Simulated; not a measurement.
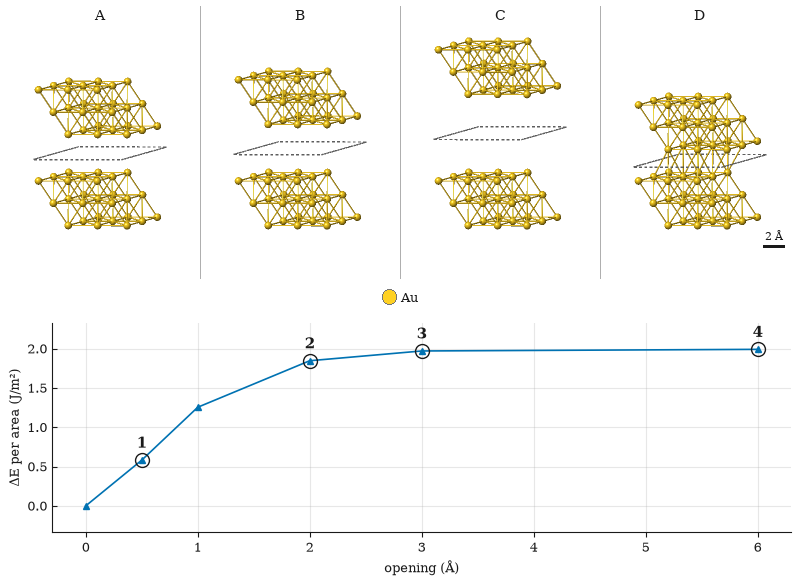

A scan of a crystal of Au (Fm-3m): the crystal is pulled apart rigidly along the normal of the (1 1 1) plane of the conventional cell, at a cut between a plane of Au below and one of Au above, 2.36 Å apart. One cut stands in each cell, which starts 14.1 Å high; nothing is relaxed, and the dashed outline marks the cut. The frames are shuffled; the numbered points of the plot belong to them. A ball-and-stick model of the layers on both sides of the cut, seen from the side, nearly along the cut plane.

All numbers below come from DFT PBEsol, scalar-relativistic, plane waves, PAW. Set-up: plane-wave cutoff 420 eV; k-point mesh 23 × 23 × 5; occupations gaussian; smearing width 0.15 eV; no spin polarisation. Energies (free energies at the smearing named) are counted from the relaxed crystal.

> Which frame belongs to which numbered point?

Point 1 is frame D (the opening 0.50 Å, 0.582 J/m²); 2 is frame A (the opening 2.00 Å, 1.846 J/m²); 3 is frame B (the opening 3.00 Å, 1.970 J/m²); 4 is frame C (the opening 6.00 Å, 1.991 J/m²). At the widest opening, 6.00 Å, the energy has risen by 1.991 J/m², where the curve has levelled off: this is the ideal work of separation, the sum of the two unrelaxed surface energies of a slab 14.1 Å thick. The steepest rise lies between 0.50 Å and 1.00 Å, with a mean traction of about 13 GPa.

Run times: 6 of the runs behind this (PBEsol single point; inputs of 6 atoms) took 35 to 56 s of wall time each (median 44 s), on 2 threads of Arm Neoverse V2. Launch command: `dft run input.yaml --threads 2 --pin off --max-ram 5120MiB --backend cpu --events-out ev --progress --plain --runs-dir out`. The hosts were shared, and the program was a development build.
